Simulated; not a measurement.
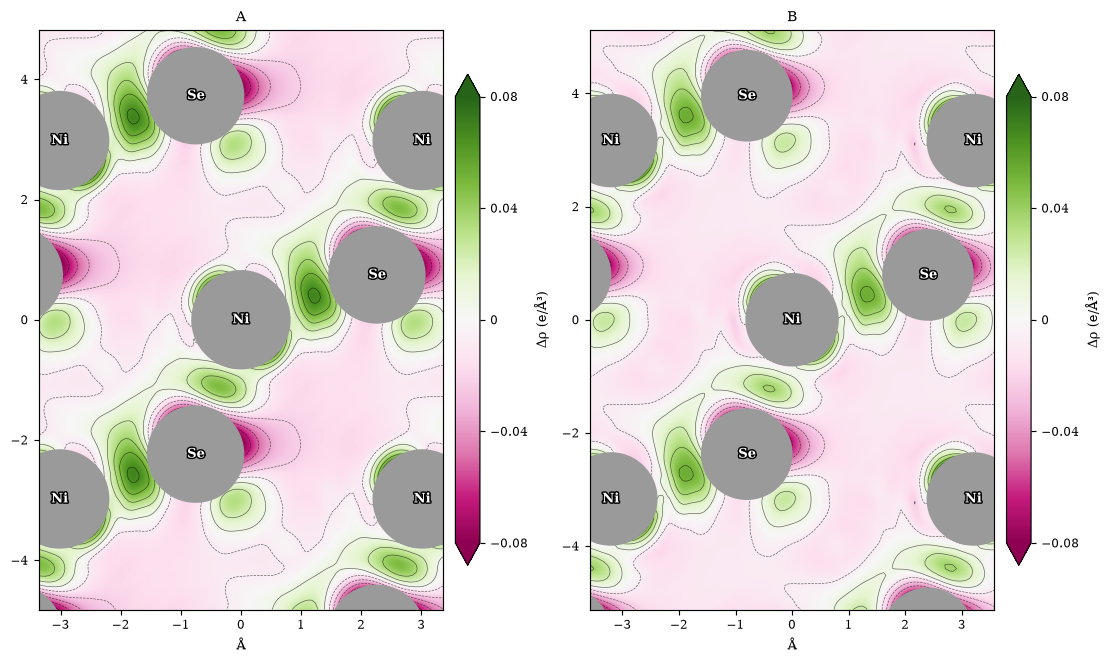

Ni$_{3}$Se$_{2}$: deformation density on the (101) plane of the conventional cell at two volumes, with the same fractional coordinates and one colour scale. Grey discs cover the cores.

Space group R32; not relaxed (largest force 0.5 eV/Å); spin-polarised.

Theory: DFT PBE, scalar-relativistic, plane waves, PAW.

How do the two volumes compare, and how does the bonding charge respond?

Answer. B is the larger cell: B has 120 % of the volume of A.
- From A to B, Ni–Se goes from 2.36 to 2.51 Å, and Δρ at its midpoint from +0.05 to +0.04 e/Å³.
- The pressure is 2 GPa in A and −13 GPa in B.
- Bader charges in A: Ni +0.24 and Se −0.36 e; in B: Ni +0.29 and Se −0.43 e.
- The rearranged charge is 0.17 e an atom in A and 0.17 e in B.
- The scaled cell isn't relaxed: forces reach 0.6 eV/Å.

Run times: of two timed runs behind this (inputs of 5 atoms), the shorter took 58 s of wall time and the longer 60 s, on 2 threads of AMD EPYC 7R43 (Zen 3). The hosts were shared with other jobs. The program was a development build.
